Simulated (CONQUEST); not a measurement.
# LiO (Pm-3m) in CONQUEST: runs at scaled volumes

Single points of LiO at other volumes, in PBEsol.

Everything below comes from runs of CONQUEST 1.3. Logs are shortened: lines on timing, memory, paths and dates and some standing lists are left out, and cuts for length are marked.

### Step 1. The structure

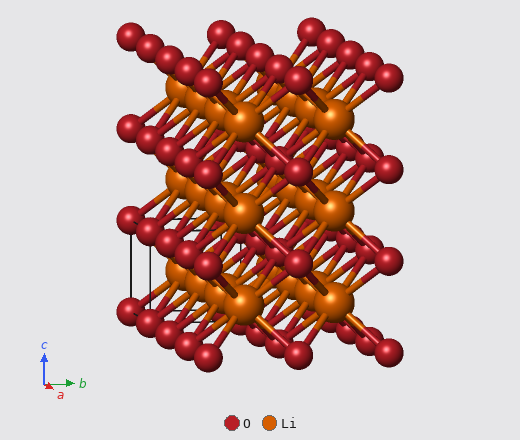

The structure, seen slightly off an axis (oxygen red, lithium orange).

The cell comes from a database or a generator and needn't be the stable form of this composition.

### Step 2. Equation of state, PBEsol, 7.68 Å³/atom (volume scaled by 0.94)

File Conquest_input:

```
IO.Title LiO
IO.Coordinates coords.dat
IO.FractionalAtomicCoords T
IO.Iprint 2
IO.Iprint_init 1
General.NumberOfSpecies 2
General.PseudopotentialType hamann
AtomMove.TypeOfRun static
AtomMove.FullStress T
Grid.PointsAlongX 32
Grid.PointsAlongY 32
Grid.PointsAlongZ 32
DM.SolutionMethod diagon
Diag.MPMesh T
Diag.GammaCentred T
Diag.MPMeshX 10
Diag.MPMeshY 10
Diag.MPMeshZ 10
Diag.kT 0.00183747
minE.SCTolerance 1e-6
SC.MaxIters 100
IO.AtomChargeOutput T
%block ChemicalSpeciesLabel
1 16.000 O
2 6.940 Li
%endblock
```

File coords.dat:

```
    4.6984413209     0.0000000000     0.0000000000
    0.0000000000     4.6984413209     0.0000000000
    0.0000000000     0.0000000000     4.6984413209
2
  0.0000000000   0.0000000000   0.0000000000 1 T T T
  0.5000000000   0.5000000000   0.5000000000 2 T T T
```

Potentials or basis: PseudoDojo NC PBEsol, DZP, grid of 32 × 32 × 32 points.

The run is started by

```console
$ OMP_NUM_THREADS=1 Conquest
```

Log:

```text
Simulation cell dimensions:     4.6984 a0 x     4.6984 a0 x     4.6984 a0

      Atomic coordinates (a0)
         Atom         X         Y         Z  Species
            1    0.0000    0.0000    0.0000        1
            2    2.3492    2.3492    2.3492        2

WARNING: matrix size is a prime number      19

WARNING: prime: set block_size_c = block_size_r = 1

         Monkhorst-Pack mesh:  10 x  10 x  10 gamma-centred
        This calculation includes non-local pseudopotentials,
         with a maximum core radius of     10.20098956

    Job title: LiO
    Job to be run: static calculation

[... 5 lines left out ...]
      Using Fermi-Dirac smearing

    Integration grid size:     32 x   32 x   32

    Integration grid spacing:  0.147 a0 x 0.147 a0 x 0.147 a0

    Number of species:  2
    --------------------------------------------------------
    |   #  mass (au)  Charge (e)  SF Rad (a0)  NSF  Label  |
    --------------------------------------------------------
    |   1     16.000       6.000        5.139   13  O      |
    |   2      6.940       3.000       10.425    6  Li     |
    --------------------------------------------------------
          SCF tolerance:                 0.00000100
          SCF iterations:               100

    LibXC version:  6. 2. 2
    Using the GGA functional Perdew, Burke & Ernzerhof SOL
    Using the GGA functional Perdew, Burke & Ernzerhof SOL

           radial cut-off to be used is taken to be max PAO cut-off radius for this species:    4.856058

           greatest ang. mom. for making density from PAOs:  2

           radial cut-off to be used is taken to be max PAO cut-off radius for this species:   10.200990

           greatest ang. mom. for making density from PAOs:  1
    Minimum blocs/proc is      512. Maximum blocs/proc is      512
    set_atom_dens: In set_atomic_density, electrons :       9.000000000000
 matrix_size & matrix_size_padH =           19          19

    Screened ion int: energy:     -15.878143057207 Ha

    new_SC_potl: Starting.  Tolerance:  0.10000E-05

    PulayMixSC: Starting Pulay mixing, A_up =  0.500 A_dn =  0.500
    PulayMixSC: Spin non-polarised calculation.
          Harris-Foulkes Energy            :       -23.627630404086702 Ha
          GroundState Energy (E-(1/2)TS)   :       -23.627885863179230 Ha
          Free Energy (E-TS)               :       -23.628141322271759 Ha
          DFT Total Energy                 :       -23.621495486260351 Ha
          Total number of electrons        :         8.999999999999888
    PulayMixSC: Pulay iteration     1 residual:              0.43944E-02
          Harris-Foulkes Energy            :       -23.624665606372073 Ha
          GroundState Energy (E-(1/2)TS)   :       -23.624900967491243 Ha
          Free Energy (E-TS)               :       -23.625136328610409 Ha
          DFT Total Energy                 :       -23.624341331926843 Ha
          Total number of electrons        :         9.000005307098666
    PulayMixSC: Pulay iteration     2 residual:              0.20833E-02
          Harris-Foulkes Energy            :       -23.624475445039405 Ha
          GroundState Energy (E-(1/2)TS)   :       -23.624712849857989 Ha
          Free Energy (E-TS)               :       -23.624950254676573 Ha
          DFT Total Energy                 :       -23.624410463707754 Ha
          Total number of electrons        :         9.000007174808186
    PulayMixSC: Pulay iteration     3 residual:              0.97488E-03
          Harris-Foulkes Energy            :       -23.624417287468589 Ha
          GroundState Energy (E-(1/2)TS)   :       -23.624654583440787 Ha
          Free Energy (E-TS)               :       -23.624891879412985 Ha
          DFT Total Energy                 :       -23.624417212445273 Ha
          Total number of electrons        :         9.000009557794296
    PulayMixSC: Pulay iteration     4 residual:              0.81748E-04
          Harris-Foulkes Energy            :       -23.624416383748226 Ha
          GroundState Energy (E-(1/2)TS)   :       -23.624653676825353 Ha
          Free Energy (E-TS)               :       -23.624890969902477 Ha
          DFT Total Energy                 :       -23.624416381223412 Ha
          Total number of electrons        :         9.000011445095602
    PulayMixSC: Pulay iteration     5 residual:              0.34306E-05
          Harris-Foulkes Energy            :       -23.624416749508555 Ha
          GroundState Energy (E-(1/2)TS)   :       -23.624654055278690 Ha
          Free Energy (E-TS)               :       -23.624891361048824 Ha
          DFT Total Energy                 :       -23.624416749500455 Ha
          Total number of electrons        :         9.000010465687351
    PulayMixSC: Pulay iteration     6 residual:              0.22697E-06
    PulayMixSC: Reached SCF tolerance of  0.22697E-06 after      6 iterations
      | Number of electrons      =         9.000010
      |* band energy as 2Tr[K.H] =        -8.658737167437774 Ha
      |  screened ion-ion energy =       -15.878143057207494 Ha
      |  Ha correction           =        -0.078254759444283 Ha
      |  XC correction           =         0.990717989070808 Ha
      | GS Energy as E-(1/2)TS   =       -23.624654055278690 Ha
      | Free Energy as E-TS      =       -23.624891361048824 Ha
      |* Harris-Foulkes energy   =       -23.624416749508555 Ha
      |* DFT total energy        =       -23.624416749500455 Ha
      |  estimated accuracy      =        -0.000000000008100 Ha

    force: Forces on atoms (Ha/a0)
    force:  Atom   X              Y              Z
    force:     1  -0.0000000000   0.0000000000   0.0000000000
    force:     2   0.0000000000   0.0000000000  -0.0000000000

    force: Maximum force :        0.00000000(Ha/a0) on atom         1 in z direction
    force: Force Residual:        0.00000000 Ha/a0
    force: Total stress:          2.26135203     0.00000000     0.00000000 GPa
                             0.00000000     2.26135203     0.00000000
                             0.00000000     0.00000000     2.26135203
    force: Average pressure:     -2.26135203 GPa

    force: Finished force
    get_E_and_F: Change in energy during last step of electronic optimisation: -0.36576E-06

    BIBLIOGRAPHY: Please consider citing the following references in the conquest.bib file

    CONQUEST:         Bowler2002pt, Miyazaki2004, Nakata2020
    Basis:            Bowler2019
    DM:               Bowler:2006xr
    Pseudopotentials: Hamann2013, Bowler2019
    XC references from LibXC:

    Warnings written to file Conquest_warnings; please check
```

Run time: 3.4 min. Hardware: 1 thread of Intel Xeon Platinum 8259CL at 2.50GHz (Skylake/Cascade Lake), shared host; peak memory 0.48 GiB.

Results:

* Free energy: -642.8660 eV
* Pressure: -2.3 GPa
* Band gap on the k mesh: none (metal or under the smearing width)
* Mulliken charges: O -0.47; Li +0.47 e

Caveat: Mulliken charges move with the basis; the basis of atomic orbitals isn't converged, which shifts pressures, moduli and gaps; an odd number of electrons without spin polarisation forces a metal; a magnetic or distorted state may lie lower.

### Step 3. Equation of state, PBEsol, 7.85 Å³/atom (volume scaled by 0.96)

Conquest_input is that of step 2.

File coords.dat:

```
    4.7315300261     0.0000000000     0.0000000000
    0.0000000000     4.7315300261     0.0000000000
    0.0000000000     0.0000000000     4.7315300261
2
  0.0000000000   0.0000000000   0.0000000000 1 T T T
  0.5000000000   0.5000000000   0.5000000000 2 T T T
```

Potentials or basis: PseudoDojo NC PBEsol, DZP, grid of 32 × 32 × 32 points.

The run is started by

```console
$ OMP_NUM_THREADS=1 Conquest
```

Wall time 3.4 min (1 thread of Intel Xeon Platinum 8259CL at 2.50GHz (Skylake/Cascade Lake), shared host); peak memory 0.46 GiB.

It converged, with:

```yaml
Free_energy: -642.8593 eV
Pressure: -3.9 GPa
Band_gap_on_the_k_mesh: none (metal or under the smearing width)
Mulliken_charges: O -0.47; Li +0.47 e
```

Caveat: Mulliken charges move with the basis; the basis of atomic orbitals isn't converged, which shifts pressures, moduli and gaps; an odd number of electrons without spin polarisation forces a metal; a magnetic or distorted state may lie lower.

### Step 4. Equation of state, PBEsol, 8.01 Å³/atom (volume scaled by 0.98)

Conquest_input is that of step 3.

File coords.dat:

```
    4.7641622989     0.0000000000     0.0000000000
    0.0000000000     4.7641622989     0.0000000000
    0.0000000000     0.0000000000     4.7641622989
2
  0.0000000000   0.0000000000   0.0000000000 1 T T T
  0.5000000000   0.5000000000   0.5000000000 2 T T T
```

The run is started by

```console
$ OMP_NUM_THREADS=1 Conquest
```

Wall time 3.4 min (1 thread of Intel Xeon Platinum 8259CL at 2.50GHz (Skylake/Cascade Lake), shared host); peak memory 0.45 GiB.

Results (log left out):

* Free energy: -642.8502 eV
* Pressure: -5.1 GPa
* Band gap on the k mesh: none (metal or under the smearing width)
* Mulliken charges: O -0.47; Li +0.47 e

Caveat: Mulliken charges move with the basis; the basis of atomic orbitals isn't converged, which shifts pressures, moduli and gaps; an odd number of electrons without spin polarisation forces a metal; a magnetic or distorted state may lie lower.

### Step 5. Equation of state, PBEsol, 8.18 Å³/atom

Conquest_input is that of step 4.

File coords.dat:

```
    4.7963535612     0.0000000000     0.0000000000
    0.0000000000     4.7963535612     0.0000000000
    0.0000000000     0.0000000000     4.7963535612
2
  0.0000000000   0.0000000000   0.0000000000 1 T T T
  0.5000000000   0.5000000000   0.5000000000 2 T T T
```

The run is started by

```console
$ OMP_NUM_THREADS=1 Conquest
```

It took 3.4 min on 1 thread of Intel Xeon Platinum 8259CL at 2.50GHz (Skylake/Cascade Lake), shared host; peak memory 0.45 GiB.

The run converged. Its results:

```yaml
Free_energy: -642.8389 eV
Pressure: -6.2 GPa
Band_gap_on_the_k_mesh: none (metal or under the smearing width)
Mulliken_charges: O -0.46; Li +0.46 e
```

Caveat: Mulliken charges move with the basis; the basis of atomic orbitals isn't converged, which shifts pressures, moduli and gaps; an odd number of electrons without spin polarisation forces a metal; a magnetic or distorted state may lie lower.

### Step 6. Equation of state, PBEsol, 8.34 Å³/atom (volume scaled by 1.02)

Conquest_input is that of step 5.

File coords.dat:

```
    4.8281184177     0.0000000000     0.0000000000
    0.0000000000     4.8281184177     0.0000000000
    0.0000000000     0.0000000000     4.8281184177
2
  0.0000000000   0.0000000000   0.0000000000 1 T T T
  0.5000000000   0.5000000000   0.5000000000 2 T T T
```

Potentials or basis: PseudoDojo NC PBEsol, DZP, grid of 32 × 32 × 32 points.

The run is started by

```console
$ OMP_NUM_THREADS=1 Conquest
```

Run time: 3.1 min. Hardware: 1 thread of Intel Xeon Platinum 8259CL at 2.50GHz (Skylake/Cascade Lake), shared host; peak memory 0.44 GiB.

Results (log left out):

```yaml
Free_energy: -642.8246 eV
Pressure: -7.8 GPa
Band_gap_on_the_k_mesh: none (metal or under the smearing width)
Mulliken_charges: O -0.46; Li +0.46 e
```

Caveat: Mulliken charges move with the basis; the basis of atomic orbitals isn't converged, which shifts pressures, moduli and gaps; an odd number of electrons without spin polarisation forces a metal; a magnetic or distorted state may lie lower.

### Step 7. Equation of state, PBEsol, 8.50 Å³/atom (volume scaled by 1.04)

Conquest_input is that of step 6.

File coords.dat:

```
    4.8594707146     0.0000000000     0.0000000000
    0.0000000000     4.8594707146     0.0000000000
    0.0000000000     0.0000000000     4.8594707146
2
  0.0000000000   0.0000000000   0.0000000000 1 T T T
  0.5000000000   0.5000000000   0.5000000000 2 T T T
```

The run is started by

```console
$ OMP_NUM_THREADS=1 Conquest
```

Run time: 3 min. Hardware: 1 thread of Intel Xeon Platinum 8259CL at 2.50GHz (Skylake/Cascade Lake), shared host; peak memory 0.43 GiB.

Results (log left out):

* Free energy: -642.8069 eV
* Pressure: -9.5 GPa
* Band gap on the k mesh: none (metal or under the smearing width)
* Mulliken charges: O -0.46; Li +0.46 e

Caveat: Mulliken charges move with the basis; the basis of atomic orbitals isn't converged, which shifts pressures, moduli and gaps; an odd number of electrons without spin polarisation forces a metal; a magnetic or distorted state may lie lower.

### Step 8. Equation of state, PBEsol, 8.67 Å³/atom (volume scaled by 1.06)

Conquest_input is that of step 7.

File coords.dat:

```
    4.8904235919     0.0000000000     0.0000000000
    0.0000000000     4.8904235919     0.0000000000
    0.0000000000     0.0000000000     4.8904235919
2
  0.0000000000   0.0000000000   0.0000000000 1 T T T
  0.5000000000   0.5000000000   0.5000000000 2 T T T
```

The run is started by

```console
$ OMP_NUM_THREADS=1 Conquest
```

It took 3 min on 1 thread of Intel Xeon Platinum 8259CL at 2.50GHz (Skylake/Cascade Lake), shared host; peak memory 0.42 GiB.

It converged, with:

```yaml
Free_energy: -642.7868 eV
Pressure: -10.2 GPa
Band_gap_on_the_k_mesh: none (metal or under the smearing width)
Mulliken_charges: O -0.46; Li +0.46 e
```

Caveat: Mulliken charges move with the basis; the basis of atomic orbitals isn't converged, which shifts pressures, moduli and gaps; an odd number of electrons without spin polarisation forces a metal; a magnetic or distorted state may lie lower.
